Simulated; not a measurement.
# Run report: GaAs, geometry relaxation

The run: geometry relaxation of GaAs (P6₃mc, 4 atoms in the cell). Method and program: DFT, r2SCAN+rVV10, plane waves, PAW, no spin polarisation.

The structure derives from a Materials Project entry. The geometry comes from this level: PBEsol. Figures and captions count atoms from 1; the log counts them from 0 in places.

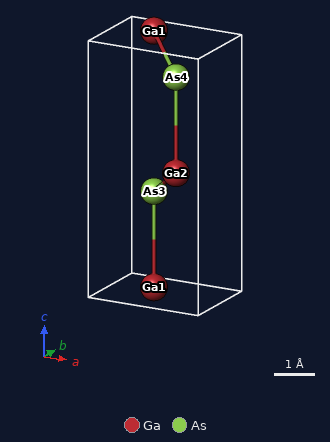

Figure 1. The starting structure (ball-and-stick view of the cell of the calculation, seen slightly off an axis; atoms are numbered from 1 in the order of the input).

Summary

- outcome: converged
- space group (tolerance 0.01 Å): P6₃mc (186)
- electrons treated: 56
- free energy: −17306.5655 eV
- Fermi energy: 8.614 eV
- pressure: 0.01 GPa
- final volume: 89.99 Å³
- largest force (length of the vector) at the end: under 0.001 eV/Å
- final cell: a = 3.980 Å, b = 3.980 Å, c = 6.559 Å, α = 90.00°, β = 90.00°, γ = 120.00°
- hardware: 2 threads of Intel Xeon @ 2.50GHz (Skylake/Cascade Lake), 32 GiB of memory available, shared host
- wall time: 41 s (CPU time 76 s)
- peak memory: 0.71 GiB

The input
```yaml
crystal:
  lattice:
    - [3.9901244187, 0.0, 0.0]
    - [-1.9950622093, 3.4555491108, 0.0]
    - [0.0, 0.0, 6.5674294239]
  atoms:
    - { symbol: Ga, position: [0.3333333333, 0.6666666667, 0.9999088546] }
    - { symbol: Ga, position: [0.6666666667, 0.3333333333, 0.4999088546] }
    - { symbol: As, position: [0.3333333333, 0.6666666667, 0.3740911454] }
    - { symbol: As, position: [0.6666666667, 0.3333333333, 0.8740911454] }
kpoints:
  mp_grid: { grid: [6, 6, 4] }
hamiltonian:
  xc: r2scan
  dispersion: rvv10
scf:
  occupations: { method: fermi_dirac, width: 0.03 }
relax:
  f_tol: 0.01
  cell: {}
  max_steps: 120
```

Launch command:
```bash
dft run input.yaml --threads 2 --pin off --max-ram 2211MiB --backend cpu --events-out ev --progress --plain --runs-dir out
```

What the program printed
```
Engine: dft, x86_64-unknown-linux-gnu
Pseudopotentials: kind: paw
Pseudopotential: Ga, paw, valence charge 13, recommended cutoff 500 eV (meta_gga), Ga.paw
Pseudopotential: As, paw, valence charge 15, recommended cutoff 500 eV (meta_gga), As.paw
Functional definition: r2SCAN+rVV10
  parameter k0 = 0.174
  parameter k1 = 0.065
  parameter a1 = 4.9479
  exchange = r2scan_x(k0 = k0, k1 = k1, a1 = a1)
  correlation = r2scan_c + rvv10(11.95, 0.0093)
Crystal: 4 atoms, lattice volume = 90.552 Å³
Basis set: ecut = 500 eV, 2309 PW (Γ), exchange–correlation on 144×144×216 points (64 copies of the dense FFT grid, shifted against one another)
Bands: 34, of which v1, the nominal top of the filled ones, is band 28 counted from 1 (27 counted from 0)
Symmetry: 12 space group operations
Space group: P63mc (ITA 186), of the structure as read, at distance tolerance 4.5e-5 Å
k-points: 21 of 144 (time reversal used)
Non-local potential: Ga, projectors of the file, l = 0: 2, l = 1: 2, l = 2: 3, l = 3: 1
Non-local potential: As, projectors of the file, l = 0: 2, l = 1: 2, l = 2: 3, l = 3: 1
PAW form: soft (Blöchl's): semilocal exchange-correlation on the pseudo side does not see the compensation charge
rVV10 density: all electrons in the spheres
PAW frozen core: Ga, regenerated for the run's functional (the file was generated under x = pbe(κ = 0.804, μ = 0.2195149727645171), c = pbe(β = 0.06672455060314922))
PAW frozen core: As, regenerated for the run's functional (the file was generated under x = pbe(κ = 0.804, μ = 0.2195149727645171), c = pbe(β = 0.06672455060314922))
PAW one-centre angular grid: Ga, 590 points (default); XC on 160 Gauss nodes
PAW one-centre angular grid: As, 590 points (default); XC on 160 Gauss nodes
Initial density: superposition of atomic densities (neutral atoms: chi_scale 0, normalization atom), corrected by the library's trained network
Initial wavefunctions: pseudopotential atomic-orbital guess
Functional: x = r2scan, c = r2scan + rvv10(b = 11.95, C = 0.0093); τ floored in thin density (d = 2e-4 eV/Å³)
SCF iter   1: F=—  HF=-17306.544093 eV  |F-HF|=—  |Δ(HF+E_count)|=         —  Δρ=7.97e-3  dr2=2.06e-2  dr2_τ=8.69e-3  ethr=1.77e-3  ⟨swp⟩=6.0  Hψ=2713  notcnv=0
preconditioner: auto → Resta (q_TF=auto, 2.518 Å⁻¹)  ε∞=3.3  [insulator: Δε(μ)=0.931 eV  Ē_g=15.407 eV  σ=0.030 eV  W_gap=1.00  n_scr=22 (ndim 8)  ℏωp=23.4 eV  f_vac=0.083  D(μ)=0.00/eV (n_scr^D=0)  ε∞_Penn≈3.3]
SCF iter   2: F=—  HF=-17306.564760 eV  |F-HF|=—  |Δ(HF+E_count)|=   2.07e-2  Δρ=2.16e-3  dr2=2.59e-3  dr2_τ=6.87e-5  ethr=3.69e-5  ⟨swp⟩=2.4  Hψ=1579  notcnv=0  defer=30
SCF iter   3: F=—  HF=-17306.564466 eV  |F-HF|=—  |Δ(HF+E_count)|=   2.94e-4  Δρ=1.84e-3  dr2=1.33e-3  dr2_τ=8.03e-6  ethr=4.62e-6  ⟨swp⟩=2.0  Hψ=899  notcnv=0  defer=30
SCF iter   4: F=—  HF=-17306.564701 eV  |F-HF|=—  |Δ(HF+E_count)|=   2.35e-4  Δρ=3.35e-4  dr2=7.27e-5  dr2_τ=1.33e-6  ethr=2.38e-6  ⟨swp⟩=3.0  Hψ=1314  notcnv=0  defer=30
SCF iter   5: F=—  HF=-17306.564675 eV  |F-HF|=—  |Δ(HF+E_count)|=   2.54e-5  Δρ=9.60e-5  dr2=7.16e-6  dr2_τ=1.80e-7  ethr=1.30e-7  ⟨swp⟩=2.0  Hψ=1272  notcnv=0  defer=30
SCF iter   6: F=—  HF=-17306.564680 eV  |F-HF|=—  |Δ(HF+E_count)|=   4.92e-6  Δρ=3.32e-5  dr2=1.39e-6  dr2_τ=1.67e-8  ethr=1.28e-8  ⟨swp⟩=2.0  Hψ=1059  notcnv=0  defer=30
SCF iter   7: F=-17306.564681 eV  HF=-17306.564681 eV  |F-HF|=3.24e-8  |Δ(HF+E_count)|=   7.59e-7  Δρ=7.64e-6  dr2=8.24e-8  dr2_τ=6.09e-10  ethr=1.79e-10  ⟨swp⟩=3.0  Hψ=2805  notcnv=0
SCF 1 converged in 7 iterations: F = -17306.564681 eV  dr2 = 8.24e-8
  greatest PAW one-centre occupation: 0.999 electrons in one spin orbital (limit 2), on the As atom at site 2 (counted from 0), in its partial waves of l = 2
relax step   1: F+E_penalty+E_count = -17306.56468086 eV  Δ(F+E_penalty+E_count) = +0.000e0 eV  max|allowed force component| = 9.493e-3 eV/Å  Δτ_max = 0.0000 Å  P = -0.448 GPa  Ω = 90.552 Å³  (7 SCF iters, dr2 threshold 1.00e-7 eV, accepted)
Crystal: 4 atoms, lattice volume = 90.052 Å³
Basis set: ecut = 500 eV, 2297 PW (Γ), exchange–correlation on 144×144×216 points (64 copies of the dense FFT grid, shifted against one another)
rVV10 density: all electrons in the spheres
Initial density: handed on by an earlier stage of this run
Initial wavefunctions: those handed on with the density
iter 1 solved again at ethr=1.45e-7 eV; its pass at ethr=3.10e-3 eV (dr2=8.14e-5 eV) is discarded
SCF iter   1: F=—  HF=-17306.564959 eV  |F-HF|=—  |Δ(HF+E_count)|=         —  Δρ=3.25e-4  dr2=7.72e-5  dr2_τ=1.70e-4  ethr=1.45e-7  ⟨swp⟩=2.1  Hψ=3282  notcnv=0
automatic band count: iteration 1 solves 33 bands in place of 34: the levels show a gap, and the empty bands left out lie too high to hold charge; the band table lists the bands solved (type scf.n_extra_bands for more)
preconditioner: auto → Resta (q_TF=auto, 2.521 Å⁻¹)  ε∞=3.5  [insulator: Δε(μ)=1.021 eV  Ē_g=14.909 eV  σ=0.030 eV  W_gap=1.00  n_scr=22 (ndim 8)  ℏωp=23.5 eV  f_vac=0.075  D(μ)=0.00/eV (n_scr^D=0)  ε∞_Penn≈3.5]
SCF iter   2: F=—  HF=-17306.565606 eV  |F-HF|=—  |Δ(HF+E_count)|=   6.46e-4  Δρ=2.17e-4  dr2=4.33e-5  dr2_τ=2.34e-7  ethr=1.38e-7  ⟨swp⟩=2.1  Hψ=1075  notcnv=0
SCF iter   3: F=—  HF=-17306.565602 eV  |F-HF|=—  |Δ(HF+E_count)|=   3.33e-6  Δρ=9.37e-5  dr2=9.62e-6  dr2_τ=6.74e-8  ethr=7.73e-8  ⟨swp⟩=2.0  Hψ=816  notcnv=0
SCF iter   4: F=—  HF=-17306.565603 eV  |F-HF|=—  |Δ(HF+E_count)|=   8.33e-7  Δρ=4.31e-5  dr2=1.30e-6  dr2_τ=1.37e-8  ethr=1.72e-8  ⟨swp⟩=2.0  Hψ=1281  notcnv=0
SCF iter   5: F=-17306.565602 eV  HF=-17306.565602 eV  |F-HF|=1.79e-8  |Δ(HF+E_count)|=   9.63e-7  Δρ=1.33e-5  dr2=1.80e-7  dr2_τ=1.77e-9  ethr=7.14e-10  ⟨swp⟩=4.5  Hψ=2560  notcnv=0
SCF 2 converged in 5 iterations: F = -17306.565602 eV  dr2 = 1.80e-7
  greatest PAW one-centre occupation: 0.999 electrons in one spin orbital (limit 2), on the As atom at site 3 (counted from 0), in its partial waves of l = 2
relax step   2: F+E_penalty+E_count = -17306.56560217 eV  Δ(F+E_penalty+E_count) = -9.213e-4 eV  max|allowed force component| = 6.140e-3 eV/Å  Δτ_max = 0.0019 Å  P = -0.045 GPa  Ω = 90.052 Å³  energy of the carried Pulay correction = +1.212e-4 eV  (5 SCF iters, dr2 threshold 4.00e-7 eV, accepted)
Crystal: 4 atoms, lattice volume = 89.991 Å³
rVV10 density: all electrons in the spheres
iter 1 solved again at ethr=1.10e-8 eV; its pass at ethr=3.10e-3 eV (dr2=6.16e-6 eV) is discarded
SCF iter   1: F=—  HF=-17306.565617 eV  |F-HF|=—  |Δ(HF+E_count)|=         —  Δρ=1.17e-4  dr2=6.91e-6  dr2_τ=1.21e-5  ethr=1.10e-8  ⟨swp⟩=2.6  Hψ=3240  notcnv=0
automatic band count: iteration 1 solves 33 bands in place of 34: the levels show a gap, and the empty bands left out lie too high to hold charge; the band table lists the bands solved (type scf.n_extra_bands for more)
preconditioner: auto → Resta (q_TF=auto, 2.521 Å⁻¹)  ε∞=3.5  [insulator: Δε(μ)=1.039 eV  Ē_g=14.910 eV  σ=0.030 eV  W_gap=1.00  n_scr=22 (ndim 8)  ℏωp=23.5 eV  f_vac=0.076  D(μ)=0.00/eV (n_scr^D=0)  ε∞_Penn≈3.5]
SCF iter   2: F=—  HF=-17306.565649 eV  |F-HF|=—  |Δ(HF+E_count)|=   3.26e-5  Δρ=6.89e-5  dr2=2.93e-6  dr2_τ=1.14e-8  ethr=1.10e-8  ⟨swp⟩=2.0  Hψ=1071  notcnv=0
SCF iter   3: F=—  HF=-17306.565649 eV  |F-HF|=—  |Δ(HF+E_count)|=   1.77e-7  Δρ=1.44e-5  dr2=2.32e-7  dr2_τ=4.70e-9  ethr=5.23e-9  ⟨swp⟩=2.0  Hψ=859  notcnv=0
SCF iter   4: F=—  HF=-17306.565649 eV  |F-HF|=—  |Δ(HF+E_count)|=   1.64e-8  Δρ=7.75e-6  dr2=3.03e-8  dr2_τ=5.23e-10  ethr=5.63e-11  ⟨swp⟩=3.0  Hψ=3019  notcnv=0
SCF iter   5: F=-17306.565649 eV  HF=-17306.565649 eV  |F-HF|=2.02e-9  |Δ(HF+E_count)|=   2.05e-8  Δρ=3.28e-6  dr2=1.07e-8  dr2_τ=9.75e-11  ethr=5.40e-11  ⟨swp⟩=4.0  Hψ=2434  notcnv=0
SCF 3 converged in 5 iterations: F = -17306.565649 eV  dr2 = 1.07e-8
relax step   3: F+E_penalty+E_count = -17306.56564921 eV  Δ(F+E_penalty+E_count) = -4.704e-5 eV  max|allowed force component| = 4.273e-5 eV/Å  Δτ_max = 0.0008 Å  P = +0.009 GPa  Ω = 89.991 Å³  energy of the carried Pulay correction = +1.363e-4 eV  (5 SCF iters, dr2 threshold 3.15e-8 eV, accepted)
rVV10 density: all electrons in the spheres
Initial wavefunctions: pseudopotential atomic-orbital guess (no wavefunctions were taken with the density)
iter 1 solved again at ethr=2.63e-7 eV; its pass at ethr=3.10e-3 eV (dr2=1.47e-4 eV) is discarded
SCF iter   1: F=—  HF=-17306.565522 eV  |F-HF|=—  |Δ(HF+E_count)|=         —  Δρ=1.00e-5  dr2=3.01e-8  dr2_τ=1.01e-8  ethr=2.63e-7  ⟨swp⟩=3.0  Hψ=4263  notcnv=0
eigensolver tolerance schedule: the retry pair's looser diagonalisation over-reported the residual by 4891.04 of it (diagonalisation noise at 0.71 of the residual, at the tolerance the schedule requests for it); recorded, not acted on — ethr = c·dr2/N_el stays at c = 1.0e-1
preconditioner: auto → Resta (q_TF=auto, 2.521 Å⁻¹)  ε∞=3.3  [insulator: Δε(μ)=1.041 eV  Ē_g=15.326 eV  σ=0.030 eV  W_gap=1.00  n_scr=22 (ndim 8)  ℏωp=23.5 eV  f_vac=0.076  D(μ)=0.00/eV (n_scr^D=0)  ε∞_Penn≈3.3]
SCF iter   2: F=—  HF=-17306.565522 eV  |F-HF|=—  |Δ(HF+E_count)|=   1.63e-7  Δρ=5.79e-6  dr2=1.18e-8  dr2_τ=1.33e-9  ethr=5.37e-11  ⟨swp⟩=2.0  Hψ=1303  notcnv=0
SCF iter   3: F=—  HF=-17306.565522 eV  |F-HF|=—  |Δ(HF+E_count)|=   1.76e-8  Δρ=1.34e-6  dr2=9.95e-10  dr2_τ=3.54e-11  ethr=2.11e-11  ⟨swp⟩=2.0  Hψ=843  notcnv=0
SCF iter   4: F=—  HF=-17306.565522 eV  |F-HF|=—  |Δ(HF+E_count)|=  1.27e-10  Δρ=2.58e-7  dr2=7.19e-11  dr2_τ=1.74e-12  ethr=1.78e-12  ⟨swp⟩=2.0  Hψ=1085  notcnv=0
SCF iter   5: F=-17306.565522 eV  HF=-17306.565522 eV  |F-HF|=3.27e-11  |Δ(HF+E_count)|=  5.82e-11  Δρ=2.24e-7  dr2=2.13e-11  dr2_τ=3.36e-13  ethr=1.00e-12  ⟨swp⟩=4.0  Hψ=2413  notcnv=0
SCF 4 converged in 5 iterations: F = -17306.565522 eV  dr2 = 2.13e-11
relax step   4: F+E_penalty+E_count = -17306.56552159 eV  Δ(F+E_penalty+E_count) = +1.276e-4 eV  max|allowed force component| = 5.260e-5 eV/Å  Δτ_max = 0.0000 Å  P = +0.008 GPa  Ω = 89.991 Å³  stress off target by 2.90e-2 GPa  SCF on the basis re-selected at this cell (its energy is not comparable with the rows above)  (5 SCF iters)
```

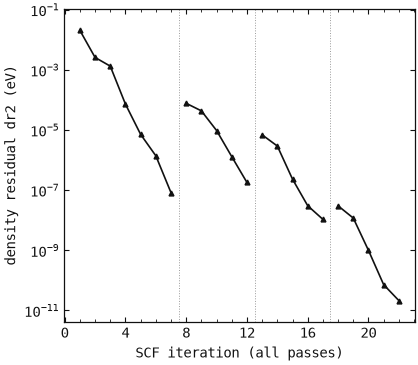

Figure 2. Convergence of the self-consistent field: density residual dr2 against the SCF iteration. The dotted lines part the SCF passes of the relaxation: geometry steps, rejected trials and re-solves on a re-selected basis. The passes take 7, 5, 5 and 5 iterations.

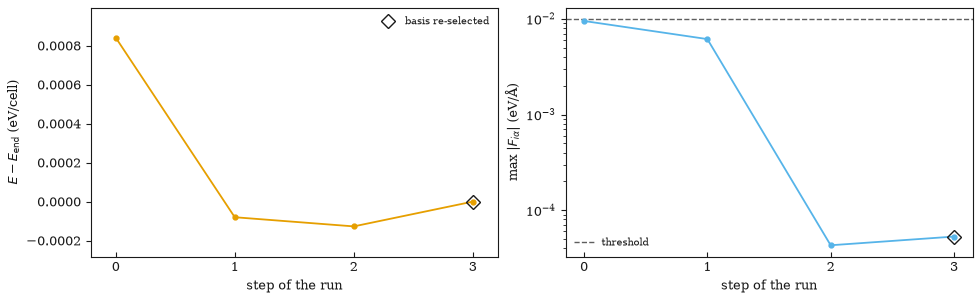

Figure 3. Progress of the relaxation, step by step (the first geometry is step 0 here and step 1 in the log). The atoms keep their places relative to the cell (all moves are under 0.005 Å). Cell: a = b 3.990 → 3.980 Å (−0.2 %), c 6.567 → 6.559 Å (−0.1 %). Volume −0.6 %. Among the contacts that change: Ga1–As3 2.457 → 2.452 Å, Ga1–As4 2.447 → 2.442 Å. The space group stays P6_3mc (No. 186). After 2 geometry steps the energy has fallen by 1.0 meV per cell of the calculation. The largest force component goes from 0.0095 to under 0.0001 eV/Å. Pressure: −0.45 GPa at the start and 0.01 GPa at the end. A last SCF at the same geometry on a re-selected plane-wave basis shifts the energy by +0.1 meV per cell of the calculation. (Atoms are counted from 1 in the order of the input.)

```
basis re-selected at this cell: Δ(F+E_penalty+E_count) = +1.276e-4 eV, ΔP = -0.001 GPa vs the last step (what re-selecting the basis moved, of the pressure what is left beyond the Pulay correction that the steps carried, after the strain that the cell walked since its last selection, with what the two solves' SCF thresholds leave and, on support functions, any second-order correction that the steps lacked; it is no measure of the basis error at this ecutwfc). This SCF's stress stands 2.90e-2 GPa from its target on what of the cell is left free (relax.cell.stress_tol is 5.00e-2 GPa) and its largest allowed force component is 5.26e-5 eV/Å (relax.f_tol is 1.00e-2 eV/Å): within both
SCF converged after 5 iterations
Free energy (F): -17306.565522 eV
Harris-Foulkes:  -17306.565522 eV  (|F-HF|=3.27e-11)
Internal energy: -17306.565522 eV  (E = F + TS)
E sigma→0 (E₀):  -17306.565522 eV
Fermi energy:    8.613955 eV
--- Per-component energies (eV) ---
  E_band       = -659.643386
  E_kinetic    = 437.287108
  E_local      = -7839.459449  (includes V_loc(G=0)·N_el)
  E_nonlocal   = -485.728107
  E_hartree    = 3955.665162
  E_xc         = -268.367057
  E_vxc        = -286.446269  (∫ρ·V_xc dr)
  E_paw        = -7704.202716  (= ΣΔE_a)
  E_vpaw       = -411.628805  (= ΣTr[D̂ρ^β])
  E_aug_tail   = -0.000032  (compensation charges beyond the density's cutoff)
  E_vtau       = 15.002221  (kinetic-family band-sum trace: ∫τ·v_τ [+ j·A + Jᵃ·Aᵃ] dr)
  E_ewald      = -5397.539476
  E_core_change = -4.220955  (= ΣΔE_core)
  E_smearing   = -0.000000  (= −TS)
  E_closure    = 0.000000  (closes the sum)
  Σ components = -17306.565522   (vs F -17306.565522, Δ=0.00e0)
--- Forces (eV/Å), atoms counted from 1 ---
  atom   1  Ga    -0.00000000     0.00000000     0.00005256
  atom   2  Ga     0.00000000    -0.00000000     0.00005256
  atom   3  As    -0.00000000     0.00000000    -0.00005264
  atom   4  As     0.00000000    -0.00000000    -0.00005264
  max |Σ_I F_I| component: 1.62e-7 eV/Å
--- Stress (GPa, compression-positive) ---
       -0.002195      -0.000000       0.000000
       -0.000000      -0.002195       0.000000
        0.000000       0.000000       0.028970
  P = ⅓ Tr σ = 0.0082 GPa (0.082 kbar)
--- Relaxed structure (3 steps of the walk, 3 accepted, 1 SCFs on fresh bases) ---
  F+E_penalty+E_count = -17306.56552159 eV   max|allowed force component| = 5.260e-5 eV/Å   (the final SCF, on the basis selected at the relaxed cell)
  cell:  # Å, volume = 89.9907 Å³
    - [3.9802889990002908, -2.8796352919467668e-11, -1.6135386051136336e-19]
    - [-1.990144499475207, 3.447031387552384, 3.170912430903326e-19]
    - [-2.6557570140202677e-19, 4.493162344251119e-19, 6.559002201953159]
  atoms:
    - { symbol: Ga, position: [0.33333333333333337, 0.6666666666666666, 1.0000768566184408] }
    - { symbol: Ga, position: [0.6666666666666667, 0.3333333333333333, 0.5000768566184408] }
    - { symbol: As, position: [0.33333333333333337, 0.6666666666666666, 0.3739231433815592] }
    - { symbol: As, position: [0.6666666666666667, 0.3333333333333333, 0.8739231433815591] }
```

Trajectory as extended XYZ (Å, eV, eV/Å), 4 frames, from step=1 to step=4
```
4
Lattice="3.9901 0.0000 0.0000 -1.9951 3.4555 0.0000 0.0000 0.0000 6.5674" Properties=species:S:1:pos:R:3:forces:R:3 step=1 energy=-17306.56468 pressure_GPa=-0.45
Ga    0.0000    2.3037    6.5668    0.0000   0.0000   0.0095
Ga    1.9951    1.1519    3.2831    0.0000   0.0000   0.0095
As    0.0000    2.3037    2.4568    0.0000   0.0000  -0.0095
As    1.9951    1.1519    5.7405    0.0000   0.0000  -0.0095
4
Lattice="3.9797 0.0000 0.0000 -1.9898 3.4465 0.0000 0.0000 0.0000 6.5656" Properties=species:S:1:pos:R:3:forces:R:3 step=2 energy=-17306.56560 pressure_GPa=-0.04
Ga    0.0000    2.2977    6.5669    0.0000   0.0000  -0.0061
Ga    1.9898    1.1488    3.2841    0.0000   0.0000  -0.0061
As    0.0000    2.2977    2.4542    0.0000   0.0000   0.0062
As    1.9898    1.1488    5.7370    0.0000   0.0000   0.0062
4
Lattice="3.9803 0.0000 0.0000 -1.9901 3.4470 0.0000 0.0000 0.0000 6.5590" Properties=species:S:1:pos:R:3:forces:R:3 step=3 energy=-17306.56565 pressure_GPa=0.01
Ga    0.0000    2.2980    6.5595    0.0000   0.0000   0.0000
Ga    1.9901    1.1490    3.2800    0.0000   0.0000   0.0000
As    0.0000    2.2980    2.4526    0.0000   0.0000  -0.0001
As    1.9901    1.1490    5.7321    0.0000   0.0000  -0.0001
4
Lattice="3.9803 0.0000 0.0000 -1.9901 3.4470 0.0000 0.0000 0.0000 6.5590" Properties=species:S:1:pos:R:3:forces:R:3 step=4 energy=-17306.56552 pressure_GPa=0.01
Ga    0.0000    2.2980    6.5595    0.0000   0.0000   0.0001
Ga    1.9901    1.1490    3.2800    0.0000   0.0000   0.0001
As    0.0000    2.2980    2.4526    0.0000   0.0000  -0.0001
As    1.9901    1.1490    5.7321    0.0000   0.0000  -0.0001
```
